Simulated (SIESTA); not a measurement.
**ZrC: 7 runs along one coordinate**

System: ZrC (2 atoms in the cell).
Method: Kohn-Sham DFT of a periodic cell, LDA, PseudoDojo 0.4 standard, converted to PSML, no spin polarisation (SIESTA 5.4.2).

The 7 runs differ only in the geometry, by an even scaling of the cell at fixed fractional positions. The structure derives from an entry of the Crystallography Open Database.

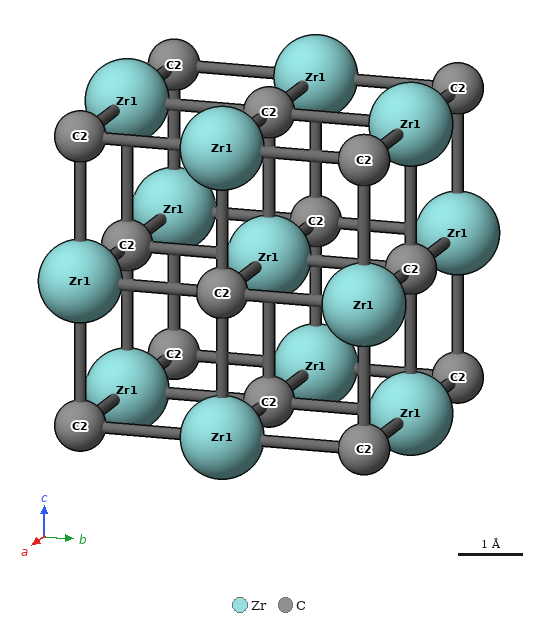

Figure 1. The structure of run 4 (ball-and-stick view of the cell 4 times as large as that of the calculation, set on its symmetry axes, seen slightly off an axis; atoms are numbered from 1 in the order of the input). An atom can appear more than once, as a periodic image.

**Input of run 4**
```
SystemName                      ZrC
SystemLabel                     ZrC
NumberOfSpecies                 2
NumberOfAtoms                   2
%block ChemicalSpeciesLabel
  1  40 Zr
  2   6 C
%endblock ChemicalSpeciesLabel

LatticeConstant                 1.0 Ang
%block LatticeVectors
     0.0000000000     2.3650000000     2.3650000000
     2.3650000000     0.0000000000     2.3650000000
     2.3650000000     2.3650000000     0.0000000000
%endblock LatticeVectors
AtomicCoordinatesFormat         Fractional
%block AtomicCoordinatesAndAtomicSpecies
     0.5000000000     0.5000000000     0.5000000000  1  Zr
     0.0000000000     0.0000000000     0.0000000000  2  C
%endblock AtomicCoordinatesAndAtomicSpecies

%block kgrid.MonkhorstPack
   10   0   0  0.0
    0  10   0  0.0
    0   0  10  0.0
%endblock kgrid.MonkhorstPack
XC.Functional                   LDA
XC.Authors                      PW92
PAO.BasisSize                   DZP
PAO.EnergyShift                 0.003 Ry
Mesh.Cutoff                     800 Ry
OccupationFunction              FD
ElectronicTemperature           0.05 eV
MaxSCFIterations                120
SCF.MustConverge                false
SCF.Mixer.Method                Pulay
SCF.Mixer.Weight                0.25
SCF.Mixer.History               8
SCF.DM.Tolerance                5.0e-05
SCF.H.Tolerance                 1.0e-03 eV
WriteForces                     true
Charge.Mulliken                 end
%block PAO.Basis
  Zr 5
  n=4 0 2
    3.504 0.000
  n=5 0 2
    8.951 0.000
  n=4 1 2
    4.065 0.000
  n=5 1 1
    8.951
  n=4 2 2
    7.326 0.000
%endblock PAO.Basis
```

Command:
```bash
siesta < ZrC.fdf > ZrC.out 2>&1
```

Run 3 differs from it as follows:
```diff
-     0.0000000000     2.3650000000     2.3650000000
-     2.3650000000     0.0000000000     2.3650000000
-     2.3650000000     2.3650000000     0.0000000000
+     0.0000000000     2.3491270385     2.3491270385
+     2.3491270385     0.0000000000     2.3491270385
+     2.3491270385     2.3491270385     0.0000000000
```

**Results, with one run withheld**

```tsv
run	volume per atom (Å³)	free energy per atom, from the lowest run given (meV)	pressure (GPa)
1	12.434	2.32	4.13
2	12.699	0.00	−1.21
3	12.963	?	?
4	13.228	19.64	−10.29
5	13.493	39.85	−14.11
6	13.757	66.10	−17.63
7	14.022	97.86	−20.72
```

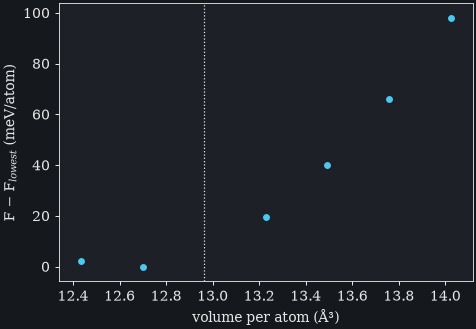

Figure 2. Free energy per atom of the runs given; the dotted line marks run 3.

Fit the runs given and predict run 3.

A cubic polynomial in V^(−2/3) (the Birch–Murnaghan form), fitted to the 6 runs given, misses them by at most 0.04 meV per atom. With x = V^(−2/3) − 0.17857 Å⁻², it reads F = 21.18 − 7411.9 x + 6.4006e+05 x² + 2.774e+05 x³ (meV per atom). At run 3 it gives 6.05 meV per atom, and the run itself gives 6.10. The slope of the fit gives a pressure −dF/dV of −6.00 GPa there, and the run prints −6.04 GPa. The fit has its minimum at 12.635 Å³ per atom, where V d²F/dV² gives 247 GPa: the bulk modulus at this level, since symmetry fixes the shape and the positions.

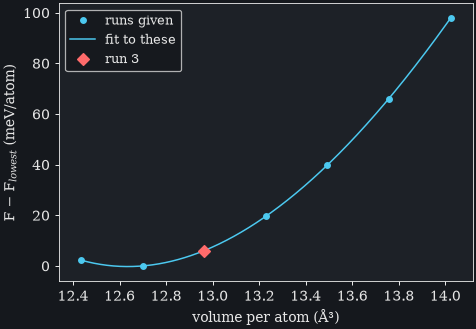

Figure 3. The fit and the withheld run.

**Some lines of the output (run 3)**
```
[...]
outcell: Cell volume (Ang**3)        :     25.9268
stepf: Fermi-Dirac step function
siesta: Etot    =     -1539.749425
siesta: FreeEng =     -1539.750395
        iscf     Eharris(eV)        E_KS(eV)     FreeEng(eV)     dDmax    Ef(eV) dHmax(eV)
siesta: E_KS(eV) =            -1544.7728
siesta: E_KS - E_eggbox =     -1544.7728
siesta: Etot    =     -1544.772832
siesta: FreeEng =     -1544.775301
siesta:         Fermi =      -7.771370
siesta: Cell volume =         25.926835 Ang**3
    Orbital volume contribution        =           2.390281 eV
```

Notes: Points of doubt noted for this run: mulliken charges mean little with such far-reaching orbitals. With a small basis of atomic orbitals these values can differ much from converged plane-wave results.

Cost: 7 timed runs behind this (LDA single point; inputs of 2 atoms) took 54 to 70 s of wall time each (median 58 s), on one thread of Arm Neoverse V2. The hosts were shared with other jobs, which can slow a run.
